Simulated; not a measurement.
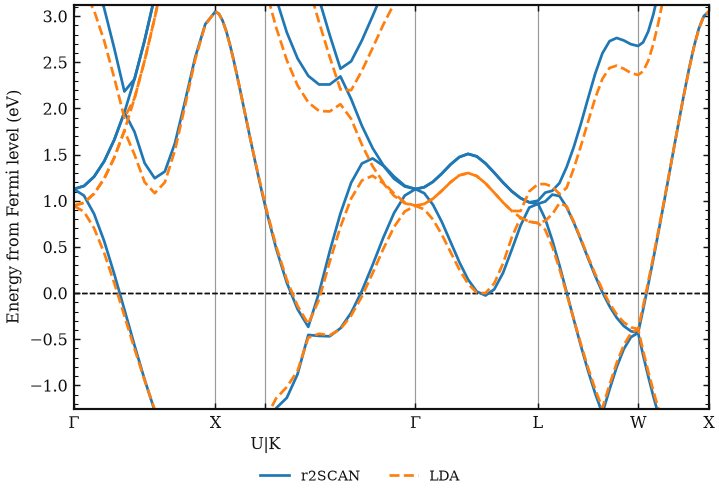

Band structures of Zr, space group Fm-3m, 1 atom in the cell, by two methods on the same cell. Each is counted from its own Fermi level.

How do the methods compare?

Both give a metal. The 3 bands that come within 1 eV of the Fermi level differ by 0.15 eV on average and by 0.42 eV at most (at X).

Settings. r2SCAN: DFT r2SCAN, scalar-relativistic, plane waves, PAW, no spin polarisation, 16×16×16 k mesh, 500 eV cutoff, Gaussian smearing of 0.1 eV. LDA: DFT LDA, scalar-relativistic, plane waves, PAW, no spin polarisation, 16×16×16 k mesh, 420 eV cutoff.

Wall times: LDA single point, 8.5 s; r2SCAN single point, 17 s. They ran on one thread of Arm Neoverse V1. Each time covers all that its run computed. The hosts were shared, so the times are rough. The program was a development build.
